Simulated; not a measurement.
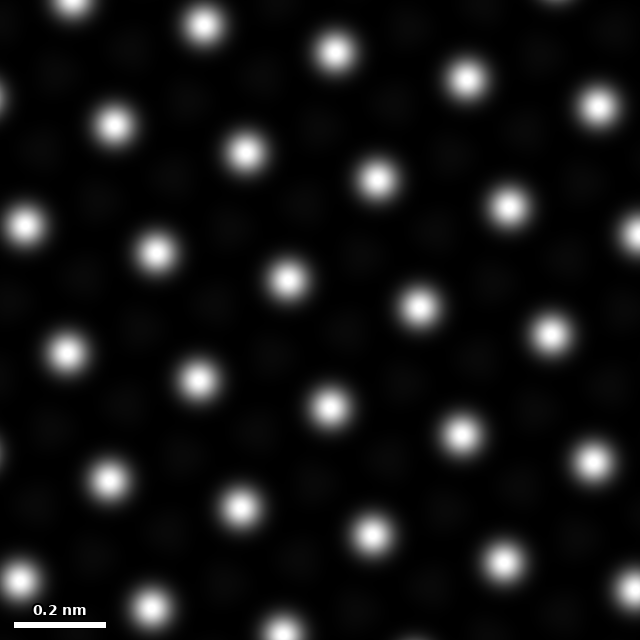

An image along [001] of one of the structures below (computed or model cells, partly hypothetical, each in its standard cell). Simulated incoherent Z contrast: every atom adds Z^1.7 spread by a probe of 0.69 Å full width; channelling and multiple scattering are left out. The probe carries 15 % of its weight in a tail 2.5 times as wide.

A. MnPtF6
Space group R-3:H (No. 148). a = 5.090 Å, b = 5.090 Å, c = 14.230 Å, α = 90.00°, β = 90.00°, γ = 120.00°
| atom | site | symmetry | x | y | z |
| --- | --- | --- | --- | --- | --- |
| F | 18f | 1 | 0.2710 | 0.9520 | 0.0800 |
| Pt | 3a | -3. | 0.0000 | 0.0000 | 0.0000 |
| Mn | 3b | -3. | 0.3333 | 0.6667 | 0.1667 |

B. Mn3Sn
Space group P6_3/mmc (No. 194). a = 5.670 Å, b = 5.670 Å, c = 4.530 Å, α = 90.00°, β = 90.00°, γ = 120.00°
```json
{"atom": "Mn", "site": "6h", "symmetry": "mm2", "x": "0.8330", "y": "0.6660", "z": "0.2500"}
{"atom": "Sn", "site": "2c", "symmetry": "-6m2", "x": "0.3333", "y": "0.6667", "z": "0.2500"}
```

C. MnO
Space group Fm-3m (No. 225). a = 4.444 Å, b = 4.444 Å, c = 4.444 Å, α = 90.00°, β = 90.00°, γ = 90.00°
```csv
atom,site,symmetry,x,y,z
Mn,4a,m-3m,0.0000,0.0000,0.0000
O,4b,m-3m,0.5000,0.0000,0.0000
```

Which structure was imaged?

A, MnPtF6. Along [001] the projected cells are A 2.94 × 2.94 Å, 120°; B 5.67 × 5.67 Å, 120°; C 2.22 × 2.22 Å, 90°. The image repeats as A does, and its brightest columns are Pt + Mn.

Structure A: the geometry given to an electronic-structure calculation, possibly off equilibrium.

Cost: 3 timed runs behind this (inputs of 4 to 8 atoms) took 5.6 to 12 s of wall time each, on 2 threads (processor not recorded). The program was a development build.
